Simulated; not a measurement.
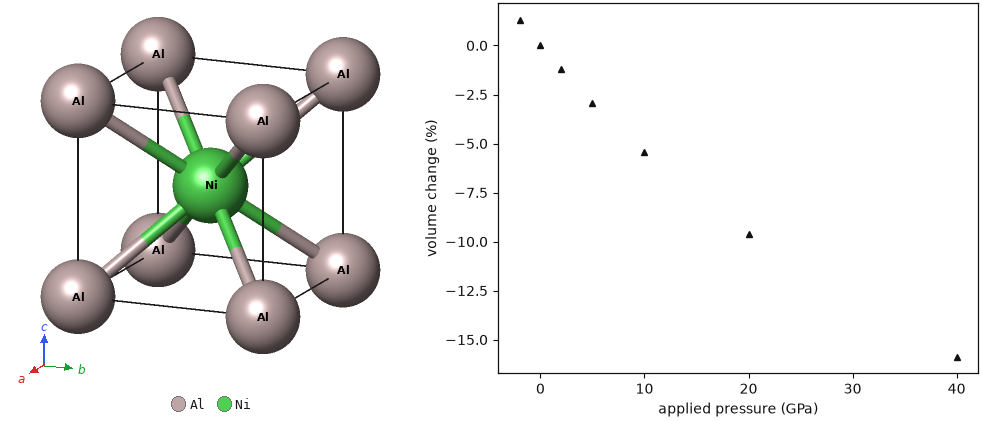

Plotted: volume change against applied pressure for AlNi, space group P4/mmm (No. 123). The conventional cell is drawn beside the plot.

The given structure:
```xyz
2
Lattice="2.0428 -2.0428 0.0000 2.0428 2.0428 0.0000 0.0000 0.0000 2.9011" Properties=species:S:1:pos:R:3 pbc="T T T"
Al    0.0000    0.0000    0.0000
Ni    2.0428    0.0000    1.4506
```

Calculation: volume, enthalpy and cell of a crystal along a series of hydrostatic pressures at zero temperature, keeping its symmetry; changes are against the given cell; the k mesh follows the cell and the gap; plane waves with PAW datasets, Γ-centred k mesh. Level: PBE, no spin polarisation.

```json
{"setting": "wave cutoff", "value": "420 eV"}
{"setting": "occupations", "value": "Gaussian"}
{"setting": "k mesh at zero pressure", "value": "16×16×14"}
{"setting": "smearing width at zero pressure", "value": "0.1 eV"}
```

### Read off the course of the volume change.

It falls from 1.29 % at applied pressure −2 GPa to −15.86 % at 40 GPa.

### Is there a gap?

No, the levels on the k mesh show a metal at every point.

Note: no spin polarisation, a magnetic state may lie lower; state may not be the lowest; structure snapped to symmetry.

Timing: 7 timed runs behind this (inputs of 2 atoms) took 35 to 80 s of wall time each (median 46 s), on one thread of Arm Neoverse N1 or Arm Neoverse V2. Among them: PBE cell relaxation, 80 s. Launch command: `dft run input.yaml --threads 1 --pin off --max-ram 2560MiB --backend cpu --events-out ev --progress --plain --runs-dir out`. The hosts were shared with other jobs. The program was a development build.
